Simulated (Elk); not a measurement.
System: ThTe, space group Pm-3m (No. 221).

The given structure:
```
Th Te
1.0
     3.83800    0.00000    0.00000
     0.00000    3.83800    0.00000
     0.00000    0.00000    3.83800
Th Te
1 1
Cartesian
  1.9190 1.9190 1.9190
  0.0000 0.0000 0.0000
```

Computed with Elk 11.2.3 (patched build): all-electron LAPW DFT, no spin polarisation; energies at scaled volumes of the given cell, shape and fractions fixed, counted from the fit's minimum, third-order Birch-Murnaghan fit. Level: PBEsol.

k mesh 6×6×6; occupations Fermi–Dirac; smearing width 0.05 eV; potentials APW+lo converged; program settings rgkmax 10.

What does the calculation give for the energy against volume? The volume takes the values 27.14, 27.70, 28.27, 28.83, 29.40, 29.96 Å³/atom.

A third-order Birch–Murnaghan fit gives V0 = 27.35 Å³/atom, B0 = 94.8 GPa and B′ = 4.4. The energy rises from 0.50 meV/atom at volume 27.14 Å³/atom to 62.57 meV/atom at 29.96 Å³/atom.

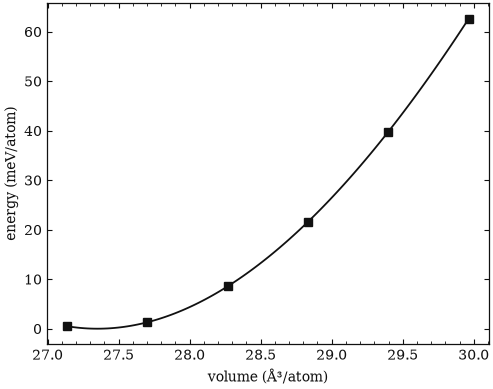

Note: spin-orbit coupling left out, heavy elements.

Time and hardware: the PBEsol equation of state behind this (2 atoms in its input) took 2.4 min (wall time) on 2 threads of Intel Xeon 6975P-C (Granite Rapids). The host was shared with other jobs, which can slow a run.
